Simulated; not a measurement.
## Geometry relaxation, with input and output: ZrN (part 2 of 2)

Continued. System: ZrN (slab, 10 atoms in the cell). Method: DFT PBE, scalar-relativistic, plane waves, PAW, no spin polarisation; cutoff 420 eV, 12×12×1 k-mesh, Gaussian smearing of 0.1 eV. The structure derives from an entry of the Crystallography Open Database. It belongs to a series of runs on one base structure; here: (1 1 1) slab, atoms relaxed.

Geometry of the input (Å; fractional positions):
```
3.2489  0.0000  0.0000
-1.6245  2.8136  0.0000
0.0000  0.0000  26.9373
N  0.3333  0.6667  0.2784
Zr 0.6667  0.3333  0.3277
N  0.0000  0.0000  0.3769
Zr 0.3333  0.6667  0.4261
N  0.6667  0.3333  0.4754
Zr 0.0000  0.0000  0.5246
N  0.3333  0.6667  0.5739
Zr 0.6667  0.3333  0.6231
N  0.0000  0.0000  0.6723
Zr 0.3333  0.6667  0.7216
```

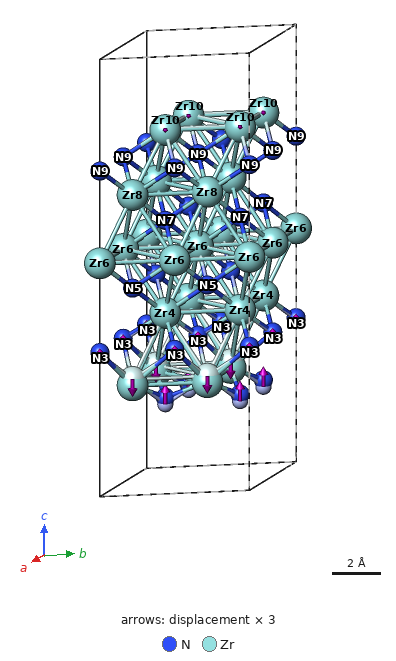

Start (faint) and end (solid) with the displacements as pink arrows, magnified 3 times (ball-and-stick view of the 2 × 2 repeat of the cell, with the vacuum cut short, seen slightly off an axis). The largest move is that of N1, 0.30 Å. Largest moves by element: N 0.30 Å, Zr 0.26 Å. The lattice vectors keep their values. Among the contacts that change: N1–Zr2 2.297 → 2.028 Å, Zr2–N3 2.297 → 2.513 Å, Zr2–Zr4 3.249 → 3.440 Å, Zr8–Zr10 3.249 → 3.175 Å. Among the angles that change: Zr2–N1–Zr2 90.0° → 106.5°, Zr2–N3–Zr2 90.0° → 80.5°, Zr2–N3–Zr4 180.0° → 171.1°. After 6 geometry steps the energy has fallen by 190 meV per atom. The largest force component goes from 6.3 to 0.019 eV/Å. (Atoms are counted from 1 in the order of the input.)

```
WARN: The output density's exchange-correlation potential varies sharply where the density is thin. Do not read a vacuum level from v_tot or v_xc, or from such a field of the output density. On a cell that repeats whose density bears no net charge and no dipole along the vacuum's axis use v_es (v_loc + v_h of the components); under efield.dipole_correction with no amplitude use v_es + v_field, which holds any external_charges[].barrier, or the levels of the report's work_function block, which leave it out; under a non-zero efield.amplitude the vacuum is tilted and has no level; on a cell that repeats and bears such a dipole with no correction it is tilted too, and efield.dipole_correction with no amplitude gives each side of its ramp a level where efield: is served; in a cell that repeats whose density bears a net charge (total_charge, or a fill off its count) it is curved and has none; of a slab under crystal.periodic whose density bears no net charge use v_es, which has a level on each side, short of where the two are joined; of another it falls or rises all the way out and has none; of a slab beside external_charges read slab_vacuum_level instead, which it has where they leave it neutral. The grid or the basis barely resolves most such structure, and the values can differ between equally converged runs; as a rule a tighter scf.convergence.dr2_threshold does not remove it. Where the density itself ripples (under the LDA too) a higher basis.ecutwfc lessens it. The files hold the spikes' plane waves up to the density's cutoff. Files: v_tot_of_output_density and the like, and their columns of v_z.tsv (output.write_potential); v_xc_of_output_density and the like, and their columns of v_comp_z.tsv (output.write_potential_components). Measured: with its Gaussian average of σ = 0.25 Å subtracted twice, the exchange-correlation potential is over 0.1 eV at 3 of the grid points where the equally averaged density (valence and model cores) is under 1e-3 e/Å³, and 0.121 eV at the most among them, at an averaged density of 3.9e-8 e/Å³. The input density's (outcome.potential() and, of a run that writes arrays, v_tot and v_xc) is over 0.1 eV, so measured, at 1 points of its own thin density, 0.113 eV at the most. See output.write_potential in the manual, Limitations
SCF converged after 2 iterations
Free energy (F): -22853.424809 eV
Harris-Foulkes:  -22853.424809 eV  (|F-HF|=8.12e-9)
Internal energy: -22853.401770 eV  (E = F + TS)
E sigma→0 (E₀):  -22853.413290 eV
Entropy (-TS):   -0.023039 eV (-2.304 meV/atom)
Fermi energy:    5.782537 eV
Dipole field:    D = 0.065776 V/Å  (p = 0.089509 e·Å, saw-weighted, corrected)
Work function:   Φ+ = 4.4257 eV   Φ− = 6.1975 eV
Levels:          The Fermi level and band energies are counted from a zero that moves with the ramp; work functions are not
--- Per-component energies (eV) ---
  E_band       = -1095.453293
  E_kinetic    = 2331.783926
  E_local      = -85968.809567  (includes V_loc(G=0)·N_el)
  E_nonlocal   = 617.293549
  E_hartree    = 41882.946371
  E_xc         = -1117.758287
  E_vxc        = -1348.631706  (∫ρ·V_xc dr)
  E_paw        = -15402.166265  (= ΣΔE_a)
  E_vpaw       = -491.626025  (= ΣTr[D̂ρ^β])
  E_aug_tail   = 0.000580  (compensation charges beyond the density's cutoff)
  E_efield     = 0.002944  (sawtooth field / dipole correction)
  E_vefield    = -1.360133  (∫n·V_field dr)
  E_ewald      = 34803.304980
  E_smearing   = -0.023039  (= −TS)
  E_closure    = -0.000000  (closes the sum)
  Σ components = -22853.424809   (vs F -22853.424809, Δ=0.00e0)
--- Forces (eV/Å), atoms counted from 1 ---
  atom   1  N      0.00000000     0.00000000    -0.01863545
  atom   2  Zr    -0.00000000     0.00000000    -0.00671560
  atom   3  N     -0.00000000     0.00000000     0.01647779
  atom   4  Zr    -0.00000000     0.00000000     0.00686823
  atom   5  N      0.00000000     0.00000000    -0.00253205
  atom   6  Zr    -0.00000000     0.00000000    -0.00247548
  atom   7  N     -0.00000000    -0.00000000    -0.00183281
  atom   8  Zr     0.00000000     0.00000000     0.00228347
  atom   9  N      0.00000000     0.00000000     0.00434073
  atom  10  Zr    -0.00000000    -0.00000000     0.00212760
  max |Σ_I F_I| component: 9.36e-5 eV/Å
--- Band table (eV; the first three rows and the last of 19) ---
  k-point 0: bands = ["-43.7508", "-43.6880", "-43.6506", "-43.4135", "-42.4556", "-22.3927", "-22.1070", "-21.6970", "-21.4818", "-21.4818", "-21.4309", "-21.4309", "-21.4085", "-21.3992", "-21.3992", "-21.0786", "-21.0786", "-20.6931", "-20.2167", "-20.2167", "-10.1630", "-9.5998", "-8.7946", "-8.2691", "-6.9621", "-1.3627", "-0.3600", "0.4086", "0.4086", "0.9209", "0.9209", "1.1500", "1.8844", "1.8844", "2.3920", "2.4606", "2.4606", "3.4008", "3.6211", "3.6211", "4.8139", "5.7004", "5.7975", "5.7975", "6.2987", "6.5484", "6.5484", "7.1787", "7.6601", "7.6601", "7.8459", "7.8459", "8.0688"]
  k-point 1: bands = ["-43.7435", "-43.6817", "-43.6456", "-43.4083", "-42.4489", "-22.3679", "-22.0964", "-21.7123", "-21.5324", "-21.4993", "-21.4903", "-21.4568", "-21.4426", "-21.4072", "-21.3946", "-21.1270", "-21.0886", "-20.6841", "-20.2863", "-20.2306", "-10.0567", "-9.5392", "-8.7976", "-8.2969", "-6.9413", "-1.2280", "-0.3515", "0.4636", "0.4788", "0.6411", "0.9564", "1.3597", "1.6858", "1.9136", "2.2044", "2.4355", "2.4482", "3.1219", "3.5123", "3.7432", "4.8040", "5.4149", "5.8670", "5.9632", "6.2884", "6.5793", "6.7137", "7.2578", "7.5875", "7.6629", "8.0780", "8.1289", "8.2434"]
  k-point 2: bands = ["-43.7232", "-43.6644", "-43.6322", "-43.3941", "-42.4306", "-22.2991", "-22.0771", "-21.8001", "-21.6591", "-21.6365", "-21.5443", "-21.5344", "-21.4758", "-21.4301", "-21.4027", "-21.2517", "-21.1158", "-20.6669", "-20.4642", "-20.2684", "-9.7785", "-9.3986", "-8.8453", "-8.3449", "-6.8638", "-0.8782", "-0.2636", "0.2482", "0.5870", "0.6347", "1.0264", "1.1394", "1.5542", "1.8043", "1.9307", "2.1857", "2.4487", "2.9433", "3.3930", "3.8105", "4.6723", "4.9834", "5.7400", "6.3386", "6.4140", "6.7931", "7.0743", "7.2872", "7.7623", "8.0668", "8.1211", "8.1932", "8.6009"]
  k-point 18: bands = ["-43.6184", "-43.5845", "-43.5703", "-43.3257", "-42.3420", "-22.1693", "-22.1622", "-22.1386", "-22.0403", "-21.9869", "-21.9323", "-21.7853", "-21.6735", "-21.6478", "-21.5715", "-21.4655", "-21.4299", "-21.0119", "-20.7726", "-20.5057", "-9.1488", "-9.0601", "-8.9574", "-8.1230", "-6.3115", "-0.2417", "-0.2239", "0.0481", "0.2542", "0.8073", "0.9475", "0.9750", "0.9951", "1.0019", "1.0141", "1.7228", "1.7322", "3.1271", "4.3249", "4.4051", "5.4310", "5.7502", "6.5519", "6.8956", "7.0360", "7.4455", "7.8111", "7.8879", "8.5110", "8.7119", "8.7386", "9.2083", "9.2349"]
--- Relaxed structure (7 steps of the walk, 7 accepted, 0 SCFs on fresh bases) ---
  F+E_penalty+E_count = -22853.42480929 eV   max|allowed force component| = 1.863e-2 eV/Å
  atoms:
    - { symbol: N, position: [0.3333333333333333, 0.6666666666666666, 0.2895198780416665] }
    - { symbol: Zr, position: [0.6666666666666665, 0.33333333333333326, 0.3181024122460956] }
    - { symbol: N, position: [-2.0193299884183576e-17, -1.776356839523967e-17, 0.38017993623505675] }
    - { symbol: Zr, position: [0.33333333333333326, 0.6666666666666666, 0.4251504892801586] }
    - { symbol: N, position: [0.6666666666666665, 0.33333333333333326, 0.47432647545405215] }
    - { symbol: Zr, position: [-2.279899177605577e-17, -1.7763568395185806e-17, 0.5236506534078263] }
    - { symbol: N, position: [0.33333333333333326, 0.6666666666666666, 0.5739643162417324] }
    - { symbol: Zr, position: [0.6666666666666665, 0.33333333333333326, 0.6240736612966681] }
    - { symbol: N, position: [-2.249000383217153e-17, -1.7763568395192197e-17, 0.6718709608256803] }
    - { symbol: Zr, position: [0.33333333333333326, 0.6666666666666666, 0.7191612169710633] }
```

Trajectory as extended XYZ (Å, eV, eV/Å), 7 frames, from step=1 to step=7
```
10
Lattice="3.2489 0.0000 0.0000 -1.6245 2.8136 0.0000 0.0000 0.0000 26.9373" Properties=species:S:1:pos:R:3:forces:R:3 step=1 energy=-22851.52771
N     0.0000    1.8758    7.5000    0.0000   0.0000   4.8243
Zr    1.6245    0.9379    8.8264    0.0000   0.0000  -6.3311
N     0.0000    0.0000   10.1527    0.0000   0.0000   1.2193
Zr    0.0000    1.8758   11.4791    0.0000   0.0000   0.4607
N     1.6245    0.9379   12.8054    0.0000   0.0000  -0.0636
Zr    0.0000    0.0000   14.1318    0.0000   0.0000  -0.4650
N     0.0000    1.8758   15.4582    0.0000   0.0000   0.0685
Zr    1.6245    0.9379   16.7845    0.0000   0.0000   0.9286
N     0.0000    0.0000   18.1109    0.0000   0.0000   0.1100
Zr    0.0000    1.8758   19.4373    0.0000   0.0000  -0.7512
10
Lattice="3.2489 0.0000 0.0000 -1.6245 2.8136 0.0000 0.0000 0.0000 26.9373" Properties=species:S:1:pos:R:3:forces:R:3 step=2 energy=-22853.12309
N     0.0000    1.8758    7.6832    0.0000   0.0000   1.8604
Zr    1.6245    0.9379    8.6313    0.0000   0.0000  -2.4229
N     0.0000    0.0000   10.1523    0.0000   0.0000   1.6770
Zr    0.0000    1.8758   11.4949    0.0000   0.0000  -1.2558
N     1.6245    0.9379   12.8030    0.0000   0.0000  -0.0329
Zr    0.0000    0.0000   14.1160    0.0000   0.0000   0.0930
N     0.0000    1.8758   15.4668    0.0000   0.0000   0.1269
Zr    1.6245    0.9379   16.8232    0.0000   0.0000   0.0917
N     0.0000    0.0000   18.1156    0.0000   0.0000   0.0206
Zr    0.0000    1.8758   19.4000    0.0000   0.0000  -0.1550
10
Lattice="3.2489 0.0000 0.0000 -1.6245 2.8136 0.0000 0.0000 0.0000 26.9373" Properties=species:S:1:pos:R:3:forces:R:3 step=3 energy=-22853.32520
N     0.0000    1.8758    7.8771    0.0000   0.0000  -0.9732
Zr    1.6245    0.9379    8.5670    0.0000   0.0000   0.9132
N     0.0000    0.0000   10.2785    0.0000   0.0000  -1.1739
Zr    0.0000    1.8758   11.3992    0.0000   0.0000   1.4668
N     1.6245    0.9379   12.7415    0.0000   0.0000   0.0475
Zr    0.0000    0.0000   14.0908    0.0000   0.0000  -0.1090
N     0.0000    1.8758   15.4575    0.0000   0.0000  -0.0970
Zr    1.6245    0.9379   16.8104    0.0000   0.0000  -0.1142
N     0.0000    0.0000   18.0955    0.0000   0.0000  -0.0015
Zr    0.0000    1.8758   19.3689    0.0000   0.0000   0.0409
10
Lattice="3.2489 0.0000 0.0000 -1.6245 2.8136 0.0000 0.0000 0.0000 26.9373" Properties=species:S:1:pos:R:3:forces:R:3 step=4 energy=-22853.41874
N     0.0000    1.8758    7.7758    0.0000   0.0000   0.0866
Zr    1.6245    0.9379    8.5509    0.0000   0.0000   0.1758
N     0.0000    0.0000   10.2547    0.0000   0.0000  -0.0920
Zr    0.0000    1.8758   11.4728    0.0000   0.0000  -0.2915
N     1.6245    0.9379   12.7906    0.0000   0.0000  -0.0111
Zr    0.0000    0.0000   14.1123    0.0000   0.0000   0.0248
N     0.0000    1.8758   15.4615    0.0000   0.0000   0.0183
Zr    1.6245    0.9379   16.8061    0.0000   0.0000   0.0730
N     0.0000    0.0000   18.0929    0.0000   0.0000   0.0285
Zr    0.0000    1.8758   19.3686    0.0000   0.0000  -0.0132
10
Lattice="3.2489 0.0000 0.0000 -1.6245 2.8136 0.0000 0.0000 0.0000 26.9373" Properties=species:S:1:pos:R:3:forces:R:3 step=5 energy=-22853.41894
N     0.0000    1.8758    7.8086    0.0000   0.0000   0.0579
Zr    1.6245    0.9379    8.5885    0.0000   0.0000  -0.3551
N     0.0000    0.0000   10.2263    0.0000   0.0000   0.2471
Zr    0.0000    1.8758   11.4419    0.0000   0.0000   0.1050
N     1.6245    0.9379   12.7694    0.0000   0.0000   0.0049
Zr    0.0000    0.0000   14.1014    0.0000   0.0000  -0.0123
N     0.0000    1.8758   15.4602    0.0000   0.0000  -0.0070
Zr    1.6245    0.9379   16.8132    0.0000   0.0000  -0.0309
N     0.0000    0.0000   18.1012    0.0000   0.0000  -0.0031
Zr    0.0000    1.8758   19.3756    0.0000   0.0000  -0.0063
10
Lattice="3.2489 0.0000 0.0000 -1.6245 2.8136 0.0000 0.0000 0.0000 26.9373" Properties=species:S:1:pos:R:3:forces:R:3 step=6 energy=-22853.42481
N     0.0000    1.8758    7.7989    0.0000   0.0000  -0.0186
Zr    1.6245    0.9379    8.5688    0.0000   0.0000  -0.0066
N     0.0000    0.0000   10.2410    0.0000   0.0000   0.0164
Zr    0.0000    1.8758   11.4524    0.0000   0.0000   0.0069
N     1.6245    0.9379   12.7771    0.0000   0.0000  -0.0025
Zr    0.0000    0.0000   14.1057    0.0000   0.0000  -0.0025
N     0.0000    1.8758   15.4610    0.0000   0.0000  -0.0018
Zr    1.6245    0.9379   16.8108    0.0000   0.0000   0.0023
N     0.0000    0.0000   18.0984    0.0000   0.0000   0.0043
Zr    0.0000    1.8758   19.3722    0.0000   0.0000   0.0021
10
Lattice="3.2489 0.0000 0.0000 -1.6245 2.8136 0.0000 0.0000 0.0000 26.9373" Properties=species:S:1:pos:R:3:forces:R:3 step=7 energy=-22853.42481
N     0.0000    1.8758    7.7989    0.0000   0.0000  -0.0186
Zr    1.6245    0.9379    8.5688    0.0000   0.0000  -0.0067
N     0.0000    0.0000   10.2410    0.0000   0.0000   0.0165
Zr    0.0000    1.8758   11.4524    0.0000   0.0000   0.0069
N     1.6245    0.9379   12.7771    0.0000   0.0000  -0.0025
Zr    0.0000    0.0000   14.1057    0.0000   0.0000  -0.0025
N     0.0000    1.8758   15.4610    0.0000   0.0000  -0.0018
Zr    1.6245    0.9379   16.8108    0.0000   0.0000   0.0023
N     0.0000    0.0000   18.0984    0.0000   0.0000   0.0043
Zr    0.0000    1.8758   19.3722    0.0000   0.0000   0.0021
```

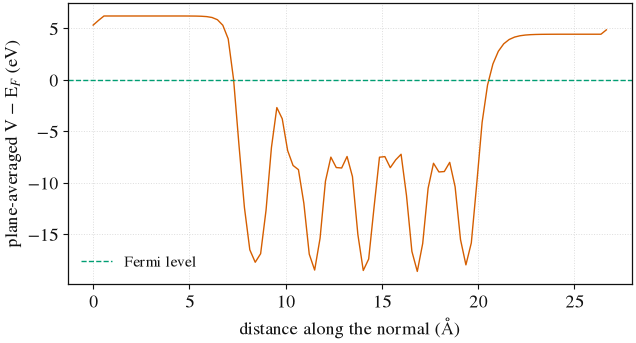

Plane average of the electrostatic potential energy of an electron across the cell, from the Fermi level. The vacuum level lies 4.43 eV above the Fermi level on the upper side and 6.20 eV on the lower.

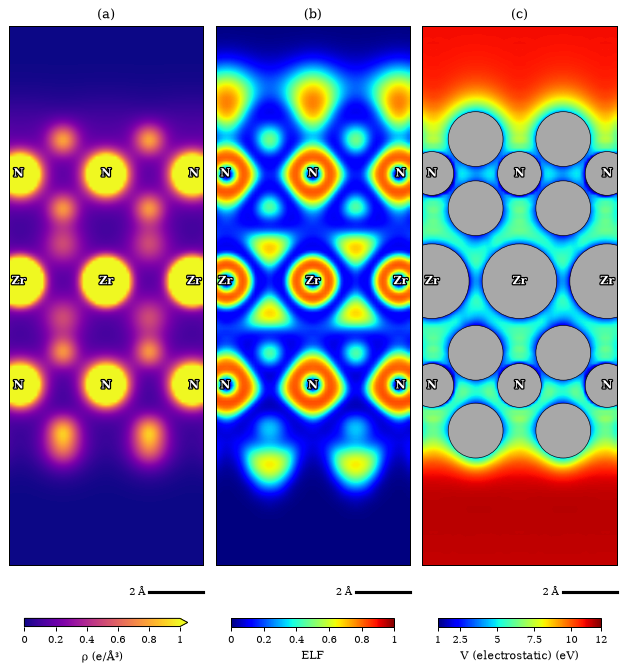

(a) valence charge density (pseudo); (b) electron localisation function; (c) electrostatic potential (local pseudopotential plus Hartree) felt by an electron on the (100) plane of the calculation cell, a cut from vacuum to vacuum. Grey discs, where drawn, cover atomic cores. The section cuts through N and Zr sites. Zr–Zr (3.25 Å): ρ is about 0.16 e/Å³ halfway; the ELF is about 0.15 at the midpoint; no localised pair between them. The density dies away to nearly zero in the vacuum. The strong features right at Zr lie inside the PAW spheres (semicore, d or f shells) and say nothing about bonding. The plotted fields are those of the smooth pseudo-waves, so they aren't physical inside the PAW spheres.

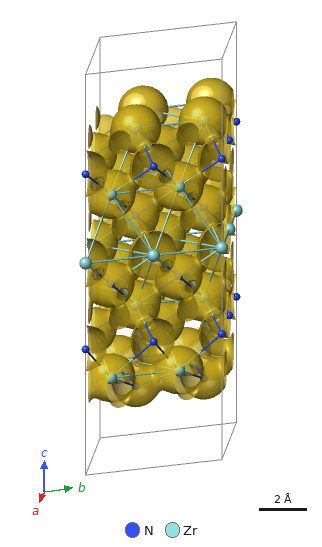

Isosurface of the valence electron density at 0.4 e/Å³ (yellow), seen at an oblique angle. Sticks mark near contacts. At this value the density is joined into sheets; it holds about 80 % of the electrons treated as valence (semicore included). It is pinched off along the Zr–Zr (3.17 Å) contacts. On the grid the lowest density along these lines, outside the cores, is 0.84 e/Å³ (Zr–N, 2.03 Å), 0.18 e/Å³ (Zr–Zr, 3.17 Å), 0.53 e/Å³ (Zr–N, 2.23 Å) and 0.46 e/Å³ (Zr–N, 2.28 Å).

Summary

| quantity | value |
| --- | --- |
| outcome | converged |
| electrons treated | 85 |
| free energy | −22853.4248 eV |
| work function, top face | 4.43 eV |
| work function, bottom face | 6.20 eV |
| Fermi energy | 5.783 eV |
| gap on the k-point mesh | none (metallic) |
| final volume | 246.24 Å³ |
| work function (upper face) | 4.43 eV |
| largest force (length of the vector) at the end | 0.019 eV/Å |
| hardware | 1 thread of Intel Xeon @ 2.50GHz (Skylake/Cascade Lake), 192 GiB of memory available, shared host |
| wall time | 4.8 min |
| peak memory | 0.59 GiB |

Notes

The program warns: the exchange-correlation potential is rough where the density is thin. The cell holds an odd number of electrons but the run has no spin polarisation.
